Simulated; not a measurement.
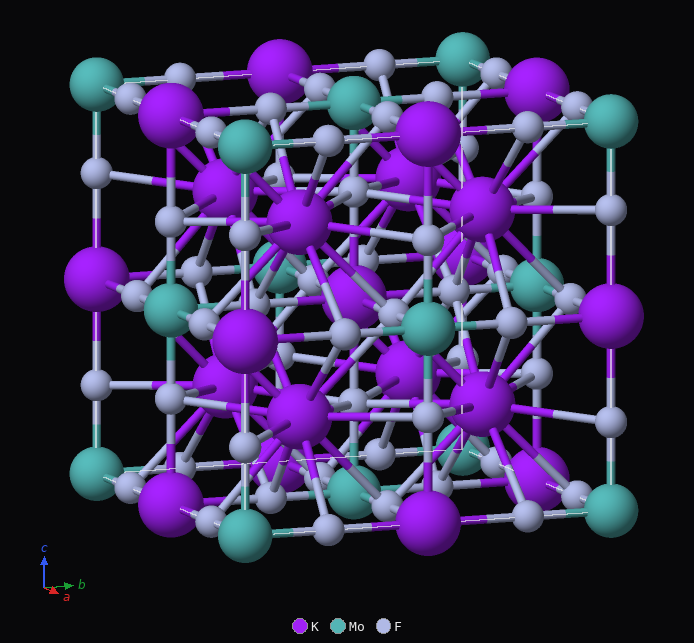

Ball-and-stick drawing of the structure, looking slightly off an axis. The parallelepiped is the conventional unit cell.

The composition is K₃MoF₆.

### How many neighbours does F have, and of what kind?

Five K and one Mo in a distorted octahedral arrangement.

### What extended units do the bonds make?

With all bonds counted the structure is a three-dimensional framework. Leaving out the bonds to K, what remains is separate MoF6 groups.

The initial geometry was a structure listed in the Materials Project. Earlier steps of the study may have refined or changed the cell and positions. It was the input of a calculation with the program.

Cost: the PBE single point behind this (10 atoms in its input) took 12 s of wall time on one thread of Intel Xeon Platinum 8488C (Sapphire Rapids). The host was shared with other jobs. The program was a development build.
